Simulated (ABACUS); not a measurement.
# Electronic-structure run of AlN (part 2 of 2)

The same run, continued: AlN (4 atoms in the cell); Kohn-Sham DFT of a periodic cell, r2SCAN, SG15 ONCV 1.2 PBE, no spin polarisation (ABACUS 3.10.1); cutoff 1319.75 eV, fermi-dirac of 0.05 eV. The structure derives from a Materials Project entry. It belongs to a series of runs on one base structure; here: bands on the converged density.

Geometry of the input (Å; fractional positions):
```
3.3121  0.0000  0.0000
-1.6561  2.8684  0.0000
0.0000  0.0000  4.1876
Al 0.6667  0.3333  0.2500
Al 0.3333  0.6667  0.7500
N  0.6667  0.3333  0.7500
N  0.3333  0.6667  0.2500
```

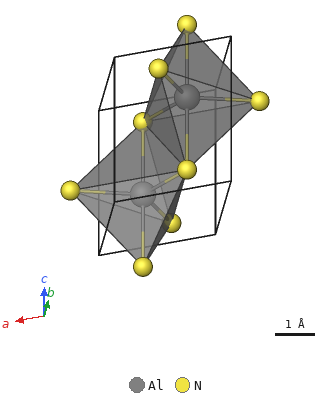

The structure as given in the input (polyhedral view of the cell of the calculation, seen at an oblique angle; polyhedra are completed across the faces of the cell). An atom can appear more than once, as a periodic image.

The program's output, continued
```
 k(7/93) Iter steps (avg)=25 threshold=1e-07
 k(8/93) Iter steps (avg)=19 threshold=1e-07
 k(9/93) Iter steps (avg)=18 threshold=1e-07

 k(10/93) Iter steps (avg)=17 threshold=1e-07
 k(11/93) Iter steps (avg)=17 threshold=1e-07
 k(12/93) Iter steps (avg)=18 threshold=1e-07
 k(13/93) Iter steps (avg)=18 threshold=1e-07
 k(14/93) Iter steps (avg)=19 threshold=1e-07
 k(15/93) Iter steps (avg)=21 threshold=1e-07
 k(16/93) Iter steps (avg)=20 threshold=1e-07
 k(17/93) Iter steps (avg)=23 threshold=1e-07
 k(18/93) Iter steps (avg)=26 threshold=1e-07
 k(19/93) Iter steps (avg)=21 threshold=1e-07
 k(20/93) Iter steps (avg)=19 threshold=1e-07
 k(21/93) Iter steps (avg)=18 threshold=1e-07
 k(22/93) Iter steps (avg)=20 threshold=1e-07
 k(23/93) Iter steps (avg)=21 threshold=1e-07
 k(24/93) Iter steps (avg)=28 threshold=1e-07
[... levels at 24 k points of this process ...]

 Density error is 0.00000000000
                          Error Threshold = 1.00000000000e-07
----------------------------------------------------------
     Energy           Rydberg                 eV
----------------------------------------------------------
 E_KohnSham     -317.1737095105      -4315.3697051397
 E_KS(sigma->0) -317.1737095105      -4315.3697051397
 E_Harris       -317.1737095105      -4315.3697051397
 E_band         -69.7173059101       -948.5526095865
 E_one_elec     -164.6612483980      -2240.3312180057
 E_Hartree      76.2800556159        1037.8434001327
 E_xc           -42.2376627189       -574.6728831798
 E_Ewald        -186.5548540095      -2538.2090040870
 E_entropy(-TS) -0.0000000000        -0.0000000000
 E_descf        0.0000000000         0.0000000000
 E_exx          0.0000000000         0.0000000000
 E_Fermi        1.0129581065         13.7820020838
----------------------------------------------------------

 charge density convergence is achieved
 final etot is -4315.3697051 eV
 EFERMI = 13.782002084 eV

 STATE ENERGY(eV) AND OCCUPATIONS    NSPIN == 1
 1/24 kpoint (Cartesian) = 0.0000 0.0000 0.0000 (4321 pws)
       1       -94.4806      0.0215054
       2       -94.4773      0.0215054
       3       -53.6888      0.0215054
       4       -53.6671      0.0215054
       5       -53.6340      0.0215054
       6       -53.6340      0.0215054
       7       -53.6268      0.0215054
       8       -53.6268      0.0215054
       9       -6.42520      0.0215054
      10       -2.85436      0.0215054
      11        4.29881      0.0215054
      12        7.96011      0.0215054
      13        7.96011      0.0215054
      14        9.64702      0.0215054
      15        9.64702      0.0215054
      16        11.3429      0.0215054
      17        15.0322    2.97237e-13
      18        16.5086    4.46635e-26
      19        20.5220    6.16411e-61
      20        20.5220    6.16411e-61
      21        23.6600    3.41507e-88
      22        23.6600    3.41507e-88
      23        24.1188        0.00000
      24        24.1188        0.00000
      25        24.1506        0.00000
      26        25.0095        0.00000

 2/24 kpoint (Cartesian) = 0.015096 0.0087157 0.0000 (4313 pws)
       1       -94.4806      0.0215054
       2       -94.4773      0.0215054
       3       -53.6887      0.0215054
       4       -53.6672      0.0215054
       5       -53.6341      0.0215054
       6       -53.6341      0.0215054
       7       -53.6269      0.0215054
       8       -53.6268      0.0215054
       9       -6.39647      0.0215054
      10       -2.85345      0.0215054
      11        4.33045      0.0215054
      12        7.85290      0.0215054
      13        7.91536      0.0215054
      14        9.53208      0.0215054
      15        9.66582      0.0215054
      16        11.2930      0.0215054
      17        15.1836    1.44155e-14
      18        16.6275    4.13658e-27
      19        20.3675    1.35499e-59
      20        20.6012    1.26438e-61
      21        23.5540    2.84603e-87
      22        23.7367    7.35810e-89
      23        23.8472        0.00000
      24        23.9729        0.00000
      25        24.1719        0.00000
      26        25.2492        0.00000

 3/24 kpoint (Cartesian) = 0.030192 0.017431 0.0000 (4301 pws)
       1       -94.4805      0.0215054
       2       -94.4773      0.0215054
       3       -53.6883      0.0215054
       4       -53.6676      0.0215054
       5       -53.6343      0.0215054
       6       -53.6342      0.0215054
       7       -53.6273      0.0215054
       8       -53.6268      0.0215054
       9       -6.31107      0.0215054
      10       -2.85251      0.0215054
      11        4.42485      0.0215054
      12        7.55274      0.0215054
      13        7.79389      0.0215054
      14        9.23368      0.0215054
      15        9.71208      0.0215054
      16        11.1457      0.0215054
      17        15.5804    5.15088e-18
      18        16.9529    6.17514e-30
      19        20.0095    1.74145e-56
      20        20.8380    1.10875e-63
      21        23.1716    5.96277e-84
      22        23.2772    7.21642e-85
      23        23.6107    9.16008e-88
      24        23.9625        0.00000
      25        24.2788        0.00000
      26        25.8805        0.00000

 4/24 kpoint (Cartesian) = 0.045288 0.026147 0.0000 (4311 pws)
       1       -94.4804      0.0215054
       2       -94.4774      0.0215054
       3       -53.6877      0.0215054
       4       -53.6681      0.0215054
       5       -53.6346      0.0215054
       6       -53.6345      0.0215054
       7       -53.6278      0.0215054
       8       -53.6268      0.0215054
       9       -6.17141      0.0215054
      10       -2.85685      0.0215054
      11        4.58043      0.0215054
      12        7.11496      0.0215054
      13        7.62394      0.0215054
      14        8.84085      0.0215054
      15        9.76532      0.0215054
      16        10.9079      0.0215054
      17        16.0943    1.77200e-22
      18        17.3870    1.04751e-33
      19        19.6649    1.71498e-53
      20        21.2292    4.43874e-67
      21        22.3695    5.53017e-77
      22        22.9223    8.72514e-82
      23        23.1591    7.65173e-84
      24        24.3246        0.00000
      25        24.4466        0.00000
      26        26.7543        0.00000

 5/24 kpoint (Cartesian) = 0.060384 0.034863 0.0000 (4337 pws)
       1       -94.4802      0.0215054
       2       -94.4775      0.0215054
       3       -53.6869      0.0215054
       4       -53.6688      0.0215054
       5       -53.6349      0.0215054
       6       -53.6348      0.0215054
       7       -53.6285      0.0215054
       8       -53.6268      0.0215054
       9       -5.98182      0.0215054
      10       -2.87478      0.0215054
      11        4.79427      0.0215054
      12        6.60822      0.0215054
      13        7.43371      0.0215054
      14        8.42273      0.0215054
      15        9.80949      0.0215054
      16        10.5903      0.0215054
      17        16.5540    1.80105e-26
      18        17.7777    4.22868e-37
      19        19.5894    7.76511e-53
      20        21.5821    3.81852e-70
      21        21.7669    9.48413e-72
      22        22.5855    7.35084e-79
      23        22.7027    7.05698e-80
      24        24.6597        0.00000
      25        24.8031        0.00000
      26        27.7665        0.00000

 6/24 kpoint (Cartesian) = 0.075480 0.043579 0.0000 (4343 pws)
       1       -94.4801      0.0215054
       2       -94.4776      0.0215054
       3       -53.6859      0.0215054
       4       -53.6697      0.0215054
       5       -53.6353      0.0215054
       6       -53.6351      0.0215054
       7       -53.6293      0.0215054
       8       -53.6268      0.0215054
       9       -5.74895      0.0215054
      10       -2.91645      0.0215054
      11        5.06154      0.0215054
      12        6.09611      0.0215054
      13        7.24517      0.0215054
      14        8.02011      0.0215054
      15        9.83777      0.0215054
      16        10.2076      0.0215054
      17        16.7274    5.61245e-28
      18        18.1169    4.78279e-40
      19        19.9179    1.08817e-55
      20        20.8744    5.35079e-64
      21        22.2847    3.01271e-76
      22        22.3561    7.22895e-77
      23        22.4360    1.46120e-77
      24        24.8999        0.00000
      25        25.3725        0.00000
      26        28.8497        0.00000

[... levels at 18 further k points ...]

 --------------------------------------------
 !FINAL_ETOT_IS -4315.369705139743 eV
 --------------------------------------------

 Output bands in file: OUT.AlN/BANDS_1.dat
```

Standard output
```
ABACUS v3.10.1

               Atomic-orbital Based Ab-initio Computation at UStc

 dft_functional readin is: MGGA_X_R2SCAN+MGGA_C_R2SCAN
 dft_functional in pseudopot file is: PBE
 Please make sure this is what you need
 dft_functional readin is: MGGA_X_R2SCAN+MGGA_C_R2SCAN
 dft_functional in pseudopot file is: PBE
 Please make sure this is what you need

%%%%%%%%%%%%%%%%%%%%%%%%%%%%%%%%%%%%%%%%%%%%%%%%%%%%%%%%%%%%%%%%%%%%%%%%%%%%%%%%%%%%%%%%%%%%%%%%%%%%%%%%%
 Warning: the number of valence electrons in pseudopotential > 3 for Al: [Ne] 3s2 3p1
 Pseudopotentials with additional electrons can yield (more) accurate outcomes, but may be less efficient.
 If you're confident that your chosen pseudopotential is appropriate, you can safely ignore this warning.
%%%%%%%%%%%%%%%%%%%%%%%%%%%%%%%%%%%%%%%%%%%%%%%%%%%%%%%%%%%%%%%%%%%%%%%%%%%%%%%%%%%%%%%%%%%%%%%%%%%%%%%%%

 UNIFORM GRID DIM        : 40 * 40 * 50
 UNIFORM GRID DIM(BIG)   : 40 * 40 * 50
func,idMGGA_X_R2SCAN 497
func,idMGGA_C_R2SCAN 498
 ---------------------------------------------------------
 ---------------------------------------------------------
 SPIN    KPOINTS         PROCESSORS  THREADS
 1       93              4           4
 ---------------------------------------------------------
 Use plane wave basis
 ---------------------------------------------------------
 ELEMENT NATOM       XC
 Al      2
 N       2
 ---------------------------------------------------------
 Initial plane wave basis and FFT box
 ---------------------------------------------------------
 -------------------------------------------
 NONSELF-CONSISTENT :
 -------------------------------------------
 START CHARGE      : file
 ITER       ETOT/eV          EDIFF/eV         DRHO         DKIN
 DA1     -4.31536971e+03   0.00000000e+00   0.0000e+00   0.0000e+00
```
